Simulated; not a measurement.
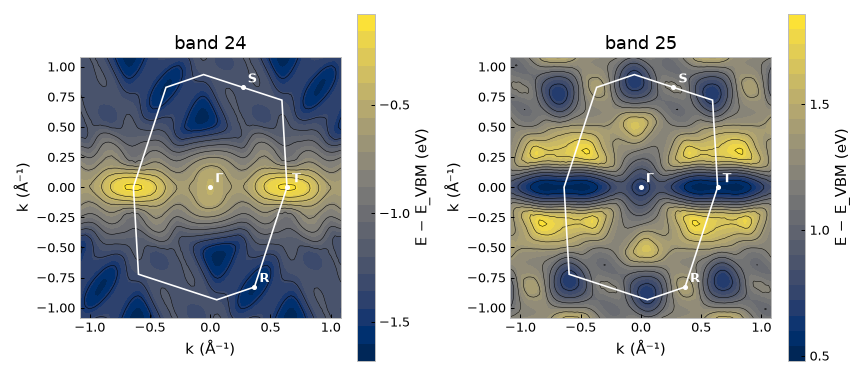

Two bands of Si (space group Cmcm, No. 63) over the plane through Γ, T and S: the highest mostly filled and the lowest mostly empty one.

Level of theory: DFT PBE, scalar-relativistic, plane waves, PAW; levels and slopes on a dense k mesh at the converged density. No spin polarisation. k mesh for the levels: 24×24×8. Unrelaxed database geometry. The cell comes from a database of computed structures, not from a measurement.

### Give both levels and their distance at the named points.

```tsv
point	lower band (eV)	upper band (eV)	distance (eV)
Γ	−0.46	0.68	1.14
T	−0.12	0.52	0.64
S	−1.23	1.26	2.49
R	−1.64	1.43	3.07
```

### Where are the band edges of the whole zone?

The valence band has one maximum at Y, principal masses 0.14, 0.42 and 1.98 mₑ; the conduction band has two equivalent minima on the Γ–Y line, principal masses 0.14, 0.34 and 2.53 mₑ. The gap is indirect, 0.48 eV at this level of theory, which underestimates gaps and can reorder valleys that lie close. Another valley lies within 0.05 eV of an edge.

The run behind this (12 atoms in its input) took 3.5 min of wall time on 4 threads of Arm Neoverse N1, with a peak memory of 2.8 GiB. The command was `dft run input.yaml --threads 4 --pin off --max-ram 9216MiB --backend cpu --events-out ev --progress --plain --runs-dir out`. The host was shared, and the program was a development build.
